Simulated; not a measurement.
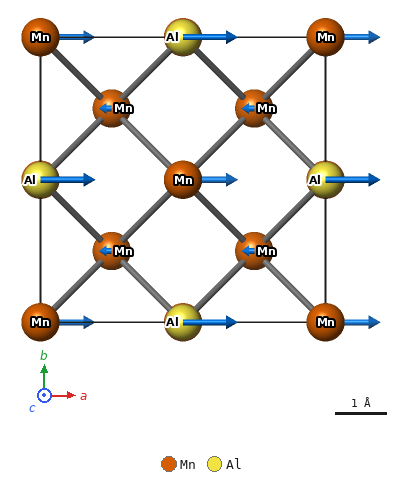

A scan of crystalline Mn3Al (Fm-3m): a normal mode at the zone centre (one arbitrary combination within a set of 3 degenerate modes) is frozen in with the cell fixed, the amplitude being the largest displacement of an atom. The picture shows the reference cell. The blue arrows give the direction of positive displacement. A ball-and-stick model of the conventional cell (4 times the calculation's cell), seen along the c axis. Lengths and directions refer to the drawn axes.

The calculation used DFT PBEsol, scalar-relativistic, plane waves, PAW. (plane-wave cutoff 420 eV; k-point mesh 14 × 14 × 14; occupations gaussian; smearing width 0.15 eV; collinear spin). Energies (free energies at the smearing named) are counted from the relaxed crystal.

Input file:
```yaml
crystal:
  lattice:
    - [0.0, 2.8417074308, 2.8417074308]
    - [2.8417074308, 0.0, 2.8417074308]
    - [2.8417074308, 2.8417074308, 0.0]
  atoms:
    - { symbol: Mn, position: [0.75, 0.75, 0.75], spin: -1.18 }
    - { symbol: Mn, position: [0.25, 0.25, 0.25], spin: -1.18 }
    - { symbol: Mn, position: [0.0, 0.0, 0.0], spin: 2.4 }
    - { symbol: Al, position: [0.5, 0.5, 0.5] }
basis:
  ecutwfc: 420
kpoints:
  mp_grid: { grid: [14, 14, 14] }
hamiltonian:
  xc: pbesol
scf:
  occupations: { method: gaussian, width: 0.15 }
output:
  forces: true
  stress: true
  eigenvalues: true
  populations: true
magnetization:
  spin_polarized: true
```

Launched with:
```bash
dft run input.yaml --threads 2 --pin off --max-ram 5120MiB --backend cpu --events-out ev --progress --plain --runs-dir out
```

> What energies does the calculation give (the amplitude: −0.300, −0.150, 0.000, 0.075, 0.225 Å)?

| largest displacement (Å) | ΔE (meV/cell) |
| --- | --- |
| −0.300 | 778 |
| −0.150 | 197 |
| 0.000 | 0 |
| 0.075 | 49 |
| 0.225 | 440 |

The harmonic wavenumber of the mode is 380 cm⁻¹, a stable vibration. Of the computed points the lowest is at the amplitude 0.00 Å, 0 meV/cell. At the highest point the shortest interatomic distance is 2.27 Å, against 2.46 Å in the reference.

Wall-clock times, where recorded: PBEsol single point (5 runs, 4 atoms), 18 to 81 s each; PBEsol phonon run, 3.5 min. They ran on 2 threads of Arm Neoverse V1. This isn't a like-for-like benchmark. The hosts were shared, so the times are rough. The program was a development build.
